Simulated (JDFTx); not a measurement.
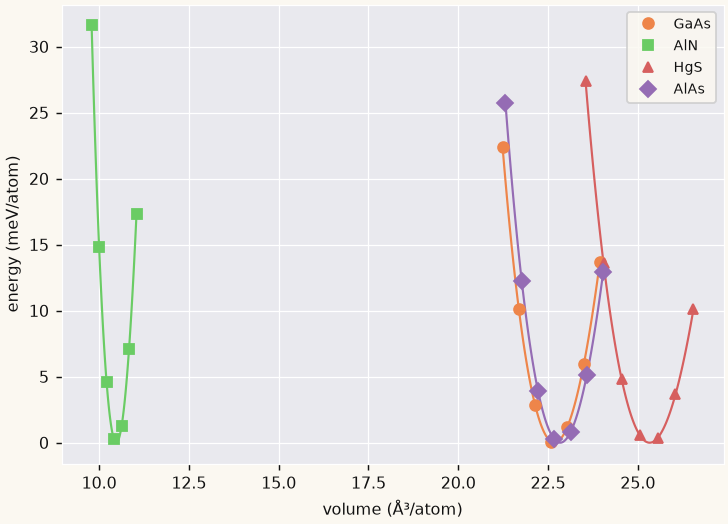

The plot gives the computed energy against volume, with one curve for each compound, for AlAs, AlN, GaAs and HgS (all in space group F-43m (No. 216)).

Method: plane-wave DFT, no spin polarisation; energies at scaled volumes of the given cell, shape and fractions fixed, counted from the fit's minimum, third-order Birch-Murnaghan fit (JDFTx 1.7.0 (patched build)). Level: PBEsol.

```json
{"setting": "occupations", "value": "Fermi–Dirac"}
{"setting": "smearing width", "value": "0.05 eV"}
{"setting": "potentials", "value": "PseudoDojo SR PBEsol 0.4.1 standard"}
```

Settings that differ: GaAs: density cutoff 9140 eV, wave cutoff 1140 eV, k mesh 8×8×8; AlN: density cutoff 9140 eV, wave cutoff 1140 eV, k mesh 10×10×10; HgS: density cutoff 7180 eV, wave cutoff 898 eV, k mesh 8×8×8; AlAs: density cutoff 9140 eV, wave cutoff 1140 eV, k mesh 8×8×8.

**Order the curves by fitted equilibrium volume, smallest first.**

AlN 10.480, GaAs 22.676, AlAs 22.838, HgS 25.329 Å³/atom.

**Order the curves by fitted bulk modulus, smallest first.**

HgS 60.5, GaAs 68.9, AlAs 72.0, AlN 200.8 GPa.

Keep in mind: spin-orbit coupling left out, heavy elements (HgS).
